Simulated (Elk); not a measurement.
# Single-point calculation, with input and output: LaTe

System: LaTe (Fm-3m, 2 atoms in the cell).
Method: DFT, PBEsol, all-electron APW+lo, Dirac cores, scalar-relativistic bands; ground state, no spin polarisation (Elk 11.2.3 (patched build)).

The structure derives from an entry of the Crystallography Open Database.

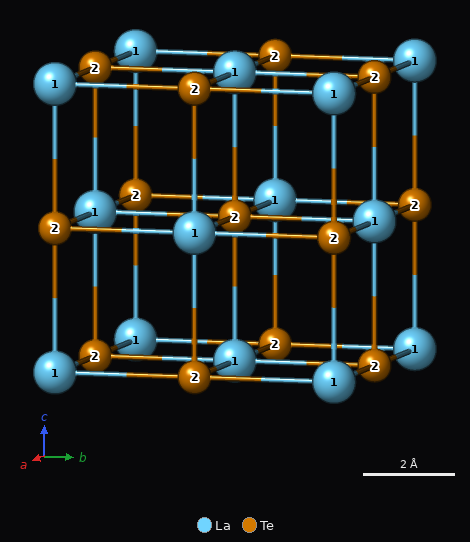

Fig. 1: The structure (ball-and-stick view of the cell 4 times as large as that of the calculation, set on its symmetry axes, seen slightly off an axis; atoms are numbered from 1 in the order of the input). Near neighbours in the crystal (not all of them lie inside the picture): La has 6 Te at 3.22 Å; Te has 6 La at 3.22 Å.

### Summary

| quantity | value |
| --- | --- |
| outcome | converged |
| space group (tolerance 0.01 Å) | Fm-3m (225) |
| total energy | −15288.532683 hartree |
| Fermi energy | 0.296785 hartree |
| hardware | 1 thread of Arm Neoverse V1, 24 GiB of memory available, shared host |
| wall time | 14 s |
| peak memory | 0.08 GiB |

### Remarks

Warnings of the run: core states of species 1 leak from the muffin-tin; core states of species 2 leak from the muffin-tin.

### The input (elk.in)
```
tasks
  0

xctype
  22

rgkmax
  7.5

gmaxvr
  14.0

lmaxapw
  9

lmaxo
  7

lmaxi
  2

nrmtscf
  1.5

lradstp
  4

nempty
  5

epspot
  1e-06

epsengy
  0.0001

maxscl
  150

swidth
  0.001

sppath
  './'

avec
  0.00000000000 6.08113866905 6.08113866905
  6.08113866905 0.00000000000 6.08113866905
  6.08113866905 6.08113866905 0.00000000000

atoms
  2
  'La.in'
  1
  0.000000000000 0.000000000000 0.000000000000   0.000 0.000 0.000
  'Te.in'
  1
  0.500000000000 0.500000000000 0.500000000000   0.000 0.000 0.000

ngridk
  8 8 8
```

Launched with:
```bash
OMP_NUM_THREADS=1 elk
```

### Standard output
```
┌─────────────────────────────────┐
│ Elk code version 11.2.3 started │
└─────────────────────────────────┘

Info(readinput): the functional depends on the density's gradient
 twice the muffin-tin radial points are taken where nrmtscf is not given

┌──────────────────┐
│ Current task : 0 │
└──────────────────┘

Warning(gndstate): core states of species 1 leak from the muffin-tin :   0.2251366153E-03

Warning(gndstate): core states of species 2 leak from the muffin-tin :   0.4085033339E-03

┌──────────────────┐
│ Elk code stopped │
└──────────────────┘
```

### INFO.OUT (set-up, first and last loops)
```
┌─────────────────────────┐
│ Elk code version 11.2.3 │
└─────────────────────────┘

All units are atomic (Hartree, Bohr, etc.)

┌─────────────────────────────────────────────────┐
│ Ground-state run starting from atomic densities │
└─────────────────────────────────────────────────┘

Lattice vectors :
   0.000000000       6.081138669       6.081138669
   6.081138669       0.000000000       6.081138669
   6.081138669       6.081138669       0.000000000

Reciprocal lattice vectors :
 -0.5166125663      0.5166125663      0.5166125663
  0.5166125663     -0.5166125663      0.5166125663
  0.5166125663      0.5166125663     -0.5166125663

Unit cell volume      :    449.7640263
Brillouin zone volume :   0.5515119017

Muffin-tin inner radius fraction :   0.1000000000E-01

Nuclei treated as point charges

Species : 1 (La)
 parameters loaded from : La.in
 name : lanthanum
 nuclear charge    :   -57.00000000
 electronic charge :    57.00000000
 atomic mass :    253209.2366
 muffin-tin radius :    2.800000000
 number of radial points in muffin-tin :   1049
 inner part over the whole radius :   0.9859371872E-02
 number on inner part of muffin-tin    :    757
 approximate nuclear radius :   0.9226798129E-04
 number of mesh points to nuclear radius :    397
 atomic positions (lattice), magnetic fields (Cartesian) :
  1 :   0.00000000  0.00000000  0.00000000    0.00000000  0.00000000  0.00000000

Species : 2 (Te)
 parameters loaded from : Te.in
 name : tellurium
 nuclear charge    :   -52.00000000
 electronic charge :    52.00000000
 atomic mass :    232600.5708
 muffin-tin radius :    2.600000000
 number of radial points in muffin-tin :    897
 inner part over the whole radius :   0.9763707315E-02
 number on inner part of muffin-tin    :    645
 approximate nuclear radius :   0.8944870508E-04
 number of mesh points to nuclear radius :    338
 atomic positions (lattice), magnetic fields (Cartesian) :
  1 :   0.50000000  0.50000000  0.50000000    0.00000000  0.00000000  0.00000000

Total number of atoms per unit cell :    2
Total muffin-tin volume :    165.5744992
 ratio of muffin-tin to unit cell volume :   0.3681363772

Spin treatment :
 spin-unpolarised

Number of Bravais lattice symmetries :   48
Number of crystal symmetries         :   48
Crystal has inversion symmetry
Real symmetric eigensolver will be used

k-point grid :      8     8     8
k-point offset :    0.000000000       0.000000000       0.000000000
k-point set is reduced with full crystal symmetry group
Total number of k-points :       29

Muffin-tin radius times maximum |G+k| :    7.500000000
 using average radius
Maximum |G+k| for APW functions       :    2.777777778
Maximum (1/2)|G+k|²                   :    3.858024691
Maximum |G| for potential and density :    14.00000000
Constant for pseudocharge density :   10
 order of it for each species :   17  17
 order of it for pair densities of each species (exact exchange by exxq0 0: 18) :   12  10
Radial integration step length :    4

G-vector grid sizes :     40    40    40
Number of G-vectors :    20827

Maximum angular momentum used for
 APW functions            :    9
 outer part of muffin-tin :    7
 inner part of muffin-tin :    2

Total nuclear charge    :   -109.0000000
Total core charge       :    82.00000000
Total valence charge    :    27.00000000
Total excess charge     :    0.000000000
Total electronic charge :    109.0000000

Effective Wigner radius, rₛ :   0.9950002800

Number of empty states         :     10
Total number of valence states :     24
Total number of core states    :     82

Third-order local-orbitals added for an l without core states : T
Total number of local-orbitals :     42

Exchange-correlation functional :     22     0     0
 PBEsol, Phys. Rev. Lett. 100, 136406 (2008)
 gradient requirement :    1
 generalised gradient approximation (GGA)

Smearing type :    3
 Fermi-Dirac
Smearing width :   0.1000000000E-02
Effective electronic temperature (K) :    315.7750248

Mixing type :    3
 Broyden mixing, J. Phys. A: Math. Gen. 17, L317 (1984)

Kohn-Sham potential initialised from atomic data

┌──────────────────────────────┐
│ Self-consistent loop started │
└──────────────────────────────┘

┌─────────────────┐
│ Loop number : 1 │
└─────────────────┘

Energies :
 Fermi                       :     0.16365782051228
 sum of occupied eigenvalues :     -9379.9269215346
 electron kinetic            :      16272.926594320
 core electron kinetic       :      16051.021638307
 Coulomb                     :     -31187.990570904
 Coulomb potential           :     -25147.672343309
 nuclear-nuclear             :     -1387.6357005427
 electron-nuclear            :     -34477.082629643
 Hartree                     :      4676.7277592813
 Madelung                    :     -18614.154399250
 xc potential                :     -505.18117254644
 exchange                    :     -367.42553839614
 correlation                 :     -6.7237913542697
 electron entropic           :    -0.16744581389898E-03
 total energy                :     -15289.213473780

Charges :
 core                        :    82.00000000
 valence                     :    27.00000000
 interstitial                :    4.335938216
 muffin-tins (core leakage)
  species : 1 (La)
   atom 1                    :    54.58703265     (  0.2242109994E-03)
  species : 2 (Te)
   atom 1                    :    50.07702914     (  0.4228495794E-03)
 total in muffin-tins        :    104.6640618
 total calculated charge     :    108.9988446
 total charge                :    109.0000000
 error                       :   0.1155359451E-02

[... loops left out ...]

┌──────────────────┐
│ Loop number : 15 │
└──────────────────┘

Energies :
 Fermi                       :     0.29678476155457
 sum of occupied eigenvalues :     -9365.9125446332
 electron kinetic            :      16273.755330419
 core electron kinetic       :      16050.879729413
 Coulomb                     :     -31188.126304856
 Coulomb potential           :     -25147.550303528
 nuclear-nuclear             :     -1387.6357005427
 electron-nuclear            :     -34477.448745558
 Hartree                     :      4676.9581412447
 Madelung                    :     -18614.351153092
 xc potential                :     -492.11757152407
 exchange                    :     -367.43775948567
 correlation                 :     -6.7237867481331
 electron entropic           :    -0.16196417028989E-03
 total energy                :     -15288.532682635

Charges :
 core                        :    82.00000000
 valence                     :    27.00000000
 interstitial                :    4.321732549
 muffin-tins (core leakage)
  species : 1 (La)
   atom 1                    :    54.56878630     (  0.2251366153E-03)
  species : 2 (Te)
   atom 1                    :    50.10948115     (  0.4085033339E-03)
 total in muffin-tins        :    104.6782675
 total calculated charge     :    108.9989007
 total charge                :    109.0000000
 error                       :   0.1099342227E-02

┌──────────────────────────────┐
│ Self-consistent loop stopped │
└──────────────────────────────┘

Warning : core states of species 1 leak from the muffin-tin :   0.2251366153E-03

Warning : core states of species 2 leak from the muffin-tin :   0.4085033339E-03

Wrote STATE.OUT
```

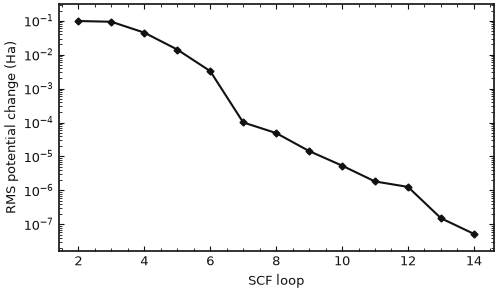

Fig. 2: Convergence of the self-consistent field: RMS potential change against the SCF loop. The residual falls at every step.
